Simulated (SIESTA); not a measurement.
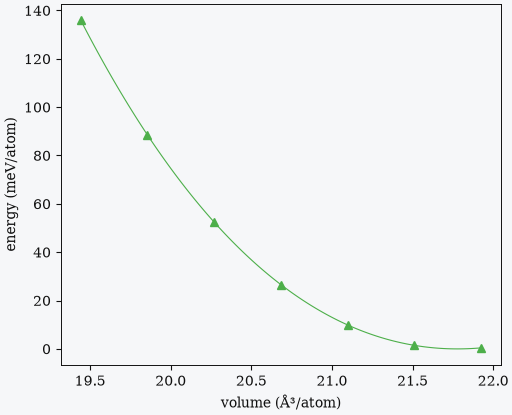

The plot gives the computed energy against volume for ReSe₂, space group P-1 (No. 2).

Structure:
```cif
data_structure
_symmetry_space_group_name_H-M 'P 1'
_symmetry_Int_Tables_number 1
_cell_length_a 6.6065
_cell_length_b 6.7196
_cell_length_c 6.7272
_cell_angle_alpha 91.820
_cell_angle_beta 104.930
_cell_angle_gamma 118.930
_cell_volume 248.19
loop_
_atom_site_label
_atom_site_type_symbol
_atom_site_fract_x
_atom_site_fract_y
_atom_site_fract_z
_atom_site_occupancy
Re1 Re 0.25260 0.69730 0.50570 1
Re2 Re 0.74740 0.30270 0.49430 1
Re3 Re 0.69620 0.69800 0.50630 1
Re4 Re 0.30380 0.30200 0.49370 1
Se1 Se 0.01070 0.87790 0.29110 1
Se2 Se 0.98930 0.12210 0.70890 1
Se3 Se 0.01700 0.63800 0.77800 1
Se4 Se 0.98300 0.36200 0.22200 1
Se5 Se 0.51250 0.64000 0.77720 1
Se6 Se 0.48750 0.36000 0.22280 1
Se7 Se 0.51070 0.87790 0.29110 1
Se8 Se 0.48930 0.12210 0.70890 1
```

Method: DFT in numerical atomic orbitals with pseudopotentials, no spin polarisation; energies at scaled volumes of the given cell, shape and fractions fixed, counted from the fit's minimum, third-order Birch-Murnaghan fit (SIESTA 5.4.2). Level: PBEsol.

- k mesh: 4×4×3
- occupations: Fermi–Dirac
- smearing width: 0.05 eV
- potentials: PseudoDojo 0.4 standard, converted to PSML, two zetas on semicore shells
- program settings: basis DZP, mesh cutoff 800 Ry

This calculation gives: equilibrium volume 21.78 Å³/atom and bulk modulus 140 GPa.

Now the level changes from PBEsol to LDA. How do these quantities change?

The equilibrium volume falls from 21.78 to 21.40 Å³/atom (−1.7 %) and the bulk modulus rises from 140 to 148 GPa (+5.7 %).

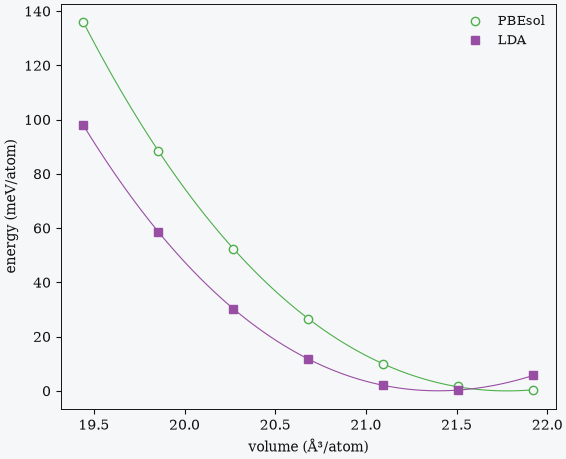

The two results together.

For both, limits of the calculation: mulliken charges of long orbitals; short basis over semicore shells; the atomic fractions, and in a volume scan the shape, are frozen while scaling, which makes layered, chain and framework solids too stiff.

V0 and the bulk modulus come from third-order Birch–Murnaghan fits.

Wall-clock times with 12 atoms in the input: LDA single point (7 runs), 2.8 to 3.2 min each; PBEsol single point (7 runs), 2.9 to 3.4 min each; LDA equation of state, 21 min; PBEsol equation of state, 22 min. They ran on one thread of Arm Neoverse V2. This isn't a like-for-like benchmark. The hosts were shared, so the times are rough.
